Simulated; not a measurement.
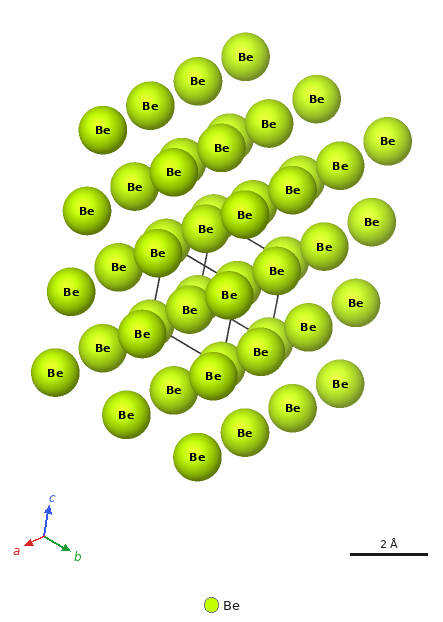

Figure 1. The structure as given in the input (spheres-only view of the cell of the calculation, repeated 3 × 2 × 3, seen at an oblique angle).

# Band-structure calculation, with input and output: Be (part 1 of 2)

System: Be (Im-3m, 1 atom in the cell).
Method: DFT, PBEsol, PAW with the program's default frozen-core files, scalar-relativistic, no spin polarisation.

The structure derives from a Materials Project entry. It belongs to a series of runs on one base structure; here: PAW files in place of LAPW.

**The program's output**
```
Engine: dft, x86_64-unknown-linux-gnu
Pseudopotentials: kind: paw
Pseudopotential: Be, paw, valence charge 2, recommended cutoff 420 eV (normal), Be.paw
Functional definition: PBEsol
  exchange = pbesol_x
  correlation = pbesol_c
Crystal: 1 atoms, lattice volume = 7.871 Å³
Basis set: ecut = 420 eV, 141 PW (Γ), exchange–correlation on 30×30×30 points (8 copies of the dense FFT grid, shifted against one another)
Bands: 5, of which v1, the nominal top of the filled ones, is band 1 counted from 1 (0 counted from 0)
Symmetry: 48 space group operations
Space group: Im-3m (ITA 229), of the structure as read, at distance tolerance 2.0e-5 Å
k-points: 364 of 12167
Non-local potential: Be, projectors of the file, l = 0: 2, l = 1: 2, l = 2: 1
PAW form: soft (Blöchl's): semilocal exchange-correlation on the pseudo side does not see the compensation charge
PAW frozen core: Be, regenerated for the run's functional, and the local potential with it (the file was generated under x = pbe(κ = 0.804, μ = 0.2195149727645171), c = pbe(β = 0.06672455060314922))
PAW one-centre angular grid: Be, 110 points (default); XC on 64 Gauss nodes
Initial density: superposition of atomic densities (neutral atoms: chi_scale 0, normalization atom), corrected by the library's trained network
Initial wavefunctions: pseudopotential atomic-orbital guess
Functional: x = pbesol(κ = 0.804, μ = 0.12345679012345678), c = pbesol(β = 0.046)
SCF iter   1: F=—  HF=-90.250309 eV  |F-HF|=—  |Δ(HF+E_count)|=         —  Δρ=6.53e-4  dr2=1.84e-5  ethr=1.77e-3  ⟨swp⟩=4.4  Hψ=17202  notcnv=0
preconditioner: auto → none  [insulator: Δε(μ)=0.085 eV  Ē_g=18.939 eV  σ=0.030 eV  W_gap=0.61  n_scr=0 (ndim 8)  ℏωp=18.7 eV  f_vac=0.000  D(μ)=0.18/eV (n_scr^D=0)  ε∞_Penn≈2.0]
SCF iter   2: F=—  HF=-90.250306 eV  |F-HF|=—  |Δ(HF+E_count)|=   2.72e-6  Δρ=3.02e-4  dr2=3.74e-6  ethr=9.18e-7  ⟨swp⟩=1.9  Hψ=5048  notcnv=0
iter 3 did not close the SCF: its close was put off for the readings that it lacked (scf_convergence_deferred on its scf_iter line)
SCF iter   3: F=-90.250285 eV  HF=-90.250285 eV  |F-HF|=3.04e-9  |Δ(HF+E_count)|=   2.10e-5  Δρ=1.56e-5  dr2=1.19e-8  ethr=1.87e-7  ⟨swp⟩=2.0  Hψ=2294  notcnv=0
iter 4 did not close the SCF: its close was put off for the readings that it lacked (scf_convergence_deferred on its scf_iter line)
SCF iter   4: F=-90.250285 eV  HF=-90.250285 eV  |F-HF|=1.14e-10  |Δ(HF+E_count)|=   2.84e-9  Δρ=9.44e-7  dr2=2.47e-11  ethr=5.93e-10  ⟨swp⟩=1.0  Hψ=1935  notcnv=0
iter 5 did not close the SCF: its close was put off for the readings that it lacked (scf_convergence_deferred on its scf_iter line)
SCF iter   5: F=-90.250285 eV  HF=-90.250285 eV  |F-HF|=2.56e-13  |Δ(HF+E_count)|=  1.09e-10  Δρ=1.76e-7  dr2=6.01e-13  ethr=1.24e-12  ⟨swp⟩=2.0  Hψ=2297  notcnv=0
SCF iter   6: F=-90.250285 eV  HF=-90.250285 eV  |F-HF|=2.84e-14  |Δ(HF+E_count)|=  2.27e-13  Δρ=2.39e-9  dr2=1.31e-16  ethr=1.00e-12  ⟨swp⟩=2.0  Hψ=4851  notcnv=0
SCF 1 converged in 6 iterations: F = -90.250285 eV  dr2 = 1.31e-16
  greatest PAW one-centre occupation: 0.348 electrons in one spin orbital (limit 2), on the Be atom at site 0 (counted from 0), in its partial waves of l = 0
NSCF: frozen V_eff on 99 k-points
SCF converged after 6 iterations
Free energy (F): -90.250285 eV
Harris-Foulkes:  -90.250285 eV  (|F-HF|=2.84e-14)
Internal energy: -90.249718 eV  (E = F + TS)
E sigma→0 (E₀):  -90.250002 eV
Entropy (-TS):   -0.000567 eV (-0.567 meV/atom)
Fermi energy:    9.041962 eV
--- Per-component energies (eV) ---
  E_band       = 6.245072
  E_kinetic    = 21.230080
  E_local      = 2.972258  (includes V_loc(G=0)·N_el)
  E_nonlocal   = 4.267149
  E_hartree    = 0.019953
  E_xc         = -19.725076
  E_vxc        = -20.925543  (∫ρ·V_xc dr)
  E_paw        = -57.205087  (= ΣΔE_a)
  E_vpaw       = -1.338777  (= ΣTr[D̂ρ^β])
  E_aug_tail   = -0.000001  (compensation charges beyond the density's cutoff)
  E_ewald      = -41.818526
  E_core_change = 0.009531  (= ΣΔE_core)
  E_smearing   = -0.000567  (= −TS)
  E_closure    = 0.000000  (closes the sum)
  Σ components = -90.250285   (vs F -90.250285, Δ=0.00e0)
--- Forces (eV/Å), atoms counted from 1 ---
  atom   1  Be     0.00000000     0.00000000    -0.00000000
  max |Σ_I F_I| component: 3.27e-33 eV/Å
--- Stress (GPa, compression-positive) ---
       -1.973679       0.000000       0.000000
       -0.000000      -1.973679       0.000000
       -0.000000       0.000000      -1.973679
  P = ⅓ Tr σ = -1.9737 GPa (-19.737 kbar)
--- PAW observables at the nuclei: V_zz in 10²¹ V/m², potentials from the cell's mean, atoms counted from 1 ---
  atom   1  Be V_zz =    +0.000000   η = 0.0000   by run symmetry: forbidden
            electrostatic potential = -242.489963 V   contact ρ = 235.497117 e/Å³
--- Band table (eV; the first three rows and the last of 364) ---
  k-point 0: bands = ["-3.2119", "28.3507", "28.3507", "28.3507", "39.6316"]
  k-point 1: bands = ["-3.1459", "28.0232", "28.0753", "28.2724", "38.7225"]
  k-point 2: bands = ["-2.9476", "27.0163", "27.3607", "28.0404", "36.8885"]
  k-point 363: bands = ["12.5315", "12.9963", "12.9963", "18.8503", "19.2932"]
--- Löwdin populations: 1 site ---
  site symbol       q [e]
     0     Be      1.2353
  spilling = 0.382333 (of n_electrons = 2.000000)
--- Bader charges: 1 site ---
  site symbol  charge [e]  shift [e]
     0     Be      0.0000     0.0000
  estimated error of the sums over rays = 1.9e-8 e
```

**File bader_charges.tsv**
```
# site	symbol	x_ang	y_ang	z_ang	partial_charge_e	electrons	volume_ang3	relative_density_drop	shared_charge_e	partial_wave_shift_e
# quadrature_error_electrons = 1.9e-8
0	Be	0.0000	0.0000	0.0000	0.00000	4.00000	7.87	-	0.00000	0.00000
```

**File dos.tsv**
```
# E-E_F[eV]	g_bin_mean(E)[states/eV]	N(E)
# format = dft-dos/2
# fermi_ev = 9.041962
# fermi_mp_grid = 23 23 23
# fermi_mp_shift = 0 0 0
# tetrahedron_fermi_ev = 9.065754
# g_bin_mean(E): the states in a bin one row spacing wide, centred on E, divided by that spacing. States that the method places at a single energy (under output.dos.method: tetrahedron, those of a tetrahedron whose four corners have one energy) are counted whole in the row whose bin holds that energy (on the edge of two bins, in the lower row). The sum of g_bin_mean over a run of rows, times the row spacing, is the number of states from half a spacing under the first of them to half a spacing over the last (a plain sum, not the trapezoid rule).
-14.000000	0.000000e0	0.000000e0
-13.800000	0.000000e0	0.000000e0
-13.600000	0.000000e0	0.000000e0
-13.400000	0.000000e0	0.000000e0
-13.200000	0.000000e0	0.000000e0
-13.000000	0.000000e0	0.000000e0
-12.800000	0.000000e0	0.000000e0
-12.600000	0.000000e0	0.000000e0
-12.400000	0.000000e0	0.000000e0
-12.200000	1.356410e-2	2.972623e-4
-12.000000	4.099154e-2	6.427804e-3
-11.800000	5.648686e-2	1.628617e-2
-11.600000	6.815451e-2	2.870088e-2
-11.400000	7.789101e-2	4.342433e-2
-11.200000	8.715706e-2	5.988577e-2
-11.000000	9.488462e-2	7.816936e-2
-10.800000	1.022282e-1	9.785017e-2
-10.600000	1.096438e-1	1.190936e-1
-10.400000	1.155082e-1	1.415935e-1
-10.200000	1.220553e-1	1.653381e-1
-10.000000	1.281816e-1	1.904079e-1
-9.800000	1.333460e-1	2.165482e-1
-9.600000	1.390664e-1	2.437766e-1
-9.400000	1.447966e-1	2.721863e-1
-9.200000	1.495630e-1	3.016272e-1
-9.000000	1.545635e-1	3.320293e-1
-8.800000	1.599111e-1	3.634705e-1
-8.600000	1.650379e-1	3.959925e-1
-8.400000	1.695549e-1	4.294430e-1
-8.200000	1.744246e-1	4.638339e-1
-8.000000	1.795861e-1	4.992283e-1
-7.800000	1.848071e-1	5.356817e-1
-7.600000	1.895072e-1	5.731120e-1
-7.400000	1.945214e-1	6.115033e-1
-7.200000	1.999260e-1	6.509382e-1
-7.000000	2.058005e-1	6.914993e-1
-6.800000	2.116125e-1	7.332513e-1
-6.600000	2.176164e-1	7.761581e-1
-6.400000	2.243487e-1	8.203302e-1
-6.200000	2.322035e-1	8.659570e-1
-6.000000	2.414492e-1	9.132784e-1
-5.800000	2.525245e-1	9.626241e-1
-5.600000	2.668828e-1	1.014430e0
-5.400000	2.937816e-1	1.069931e0
-5.200000	3.284488e-1	1.132617e0
-5.000000	3.151553e-1	1.197969e0
-4.800000	2.995314e-1	1.259392e0
-4.600000	2.884693e-1	1.318096e0
-4.400000	2.757790e-1	1.374702e0
-4.200000	2.585824e-1	1.427982e0
-4.000000	2.471560e-1	1.478476e0
-3.800000	2.339412e-1	1.526786e0
-3.600000	2.211251e-1	1.572114e0
-3.400000	2.087635e-1	1.615150e0
-3.200000	1.942389e-1	1.655479e0
-3.000000	1.799126e-1	1.692850e0
-2.800000	1.688879e-1	1.727688e0
-2.600000	1.572824e-1	1.760407e0
-2.400000	1.430506e-1	1.790415e0
-2.200000	1.292244e-1	1.817667e0
-2.000000	1.162671e-1	1.842762e0
-1.800000	9.855345e-2	1.863748e0
-1.600000	8.154677e-2	1.881755e0
-1.400000	7.284591e-2	1.897055e0
-1.200000	6.085263e-2	1.910554e0
-1.000000	5.401634e-2	1.921649e0
-0.800000	5.945316e-2	1.932542e0
-0.600000	6.571562e-2	1.945609e0
-0.400000	8.024064e-2	1.959643e0
-0.200000	9.167754e-2	1.976805e0
0.000000	1.143143e-1	1.997274e0
0.200000	1.481631e-1	2.023149e0
0.400000	3.121478e-1	2.059153e0
0.600000	5.224248e-1	2.159385e0
0.800000	4.151858e-1	2.248552e0
1.000000	3.698569e-1	2.326703e0
1.200000	3.463966e-1	2.398018e0
1.400000	3.239717e-1	2.464983e0
1.600000	3.074692e-1	2.528097e0
1.800000	2.929829e-1	2.588013e0
2.000000	2.832819e-1	2.645572e0
2.200000	2.730892e-1	2.701181e0
2.400000	2.647393e-1	2.754981e0
2.600000	2.587478e-1	2.807314e0
2.800000	2.492476e-1	2.858126e0
3.000000	2.423740e-1	2.907230e0
3.200000	2.375305e-1	2.955277e0
3.400000	2.334609e-1	3.002108e0
3.600000	2.268509e-1	3.048316e0
3.800000	2.208399e-1	3.093320e0
4.000000	2.243250e-1	3.137062e0
4.200000	2.474621e-1	3.184262e0
4.400000	2.513996e-1	3.234218e0
4.600000	2.668064e-1	3.286116e0
4.800000	2.762312e-1	3.340554e0
5.000000	2.910309e-1	3.396803e0
5.200000	3.130731e-1	3.457434e0
5.400000	3.425666e-1	3.522325e0
5.600000	3.784842e-1	3.594955e0
5.800000	3.771215e-1	3.671310e0
6.000000	3.652055e-1	3.745485e0
6.200000	3.594888e-1	3.817944e0
6.400000	3.529481e-1	3.889112e0
6.600000	3.488535e-1	3.959327e0
6.800000	3.413374e-1	4.028408e0
7.000000	3.347156e-1	4.095968e0
7.200000	3.288113e-1	4.162310e0
7.400000	3.229437e-1	4.227485e0
7.600000	3.169586e-1	4.291475e0
7.800000	3.105635e-1	4.354229e0
8.000000	3.054542e-1	4.415814e0
```

**File pdos.tsv**
```
# format = dft-pdos/7
# g_bin_mean(E): the states in a bin one row spacing wide, centred on E, divided by that spacing. States that the method places at a single energy (under output.dos.method: tetrahedron, those of a tetrahedron whose four corners have one energy) are counted whole in the row whose bin holds that energy (on the edge of two bins, in the lower row). The sum of g_bin_mean over a run of rows, times the row spacing, is the number of states from half a spacing under the first of them to half a spacing over the last (a plain sum, not the trapezoid rule).
# In this file a state enters a block with its share in what the block's header names, not whole (its projection on it, or on datasets made for the crystal an estimate of its charge with that l in the spheres of the block's sites), and under output.dos.method: tetrahedron states that the mesh does not resolve from one another share a weight, wholly or in part: but for these the sum of a block's g_bin_mean over a run of rows, times the row spacing, is the block's share of the states in those rows' bins. The shares of one state add up to no more than one, with a site that stands in two lists taken from one of them.
# Behind its l a block's header has the name that the species' file or projection atom gives the shell on which the block projects (l=1_3P). A block holds that shell's share alone: where a species is projected on a semicore shell alone of an l (copper's 3P), what the valence states have of that l is in no block.
# site=0 l=0_2S
# E-E_F[eV]	g_bin_mean(E)[states/eV]
# fermi_ev = 9.041962
# fermi_mp_grid = 23 23 23
# fermi_mp_shift = 0 0 0
# tetrahedron_fermi_ev = 9.065754
-14.000000	0.000000e0
-13.800000	0.000000e0
-13.600000	0.000000e0
```

Timing: the run behind this took 14 s of wall time on one thread of Intel Xeon Platinum 8488C (Sapphire Rapids), with a peak memory of 0.33 GiB. Command: `dft run input.yaml --threads 1 --pin off --max-ram 3072MiB --backend cpu --events-out ev --progress --plain --runs-dir out`. The host was shared, so the time is rough. The program was a development build.
